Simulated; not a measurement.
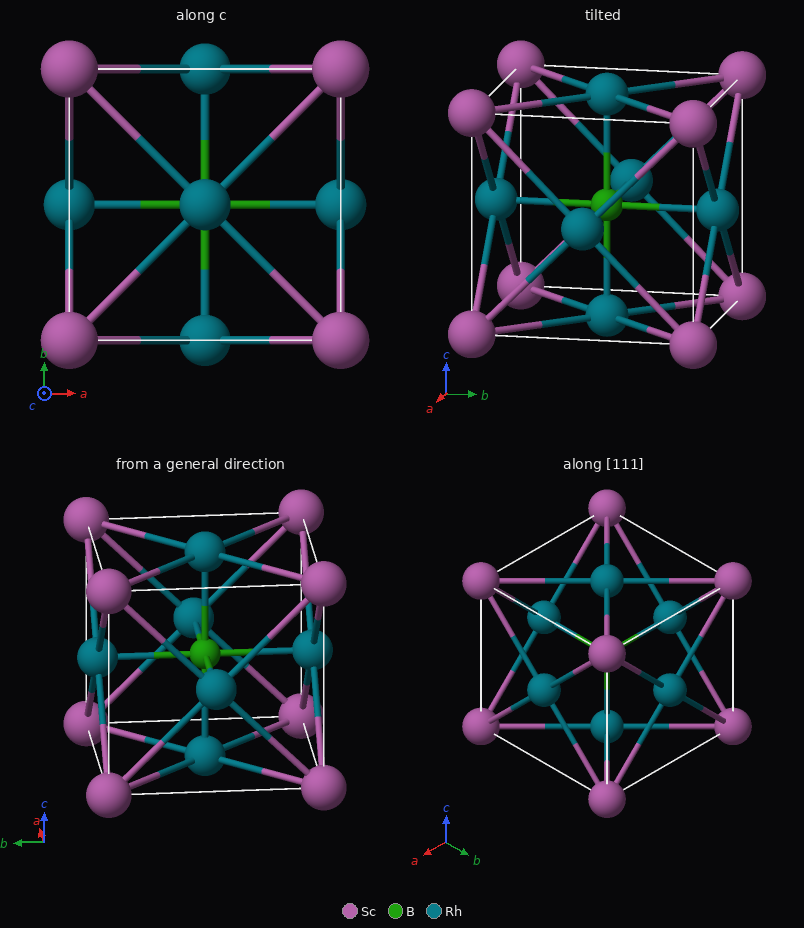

An orthographic ball-and-stick view of the structure, along the c axis, slightly off an axis, from a general direction and along [111]. Atoms at the boundary of the conventional unit cell (the box) are drawn once for each face, edge or corner they touch.

A stick is drawn for B–Rh up to 2.58 Å, Rh–Sc up to 3.33 Å (cut-off distances).

### What ratio of elements does the structure have?

ScBRh3. The cell holds 1 Sc, 1 B, 3 Rh, counting shared atoms by their share.

### Give the crystal system and centring.

Primitive cubic.

### Which of the 230 space groups is it?

Pm-3m (No. 221), with Sc on 1a, B on 1b and Rh on 3c.

### Which prototype does it follow?

Cubic antiperovskite.

### What kind of network do the bonds form?

The bonds build a three-dimensional framework.

Starting structure: a structure listed in the Materials Project. Earlier steps of the study may have refined or changed the cell and positions. It was run through an electronic-structure code as a DFT input.

The PBE single point behind this (5 atoms in its input) needed 18 s of wall time on one thread (processor not recorded). The command was `dft run input.yaml --threads 1 --pin off --max-ram 1331MiB --backend cpu --events-out ev --progress --plain --runs-dir out`. The program was a development build.
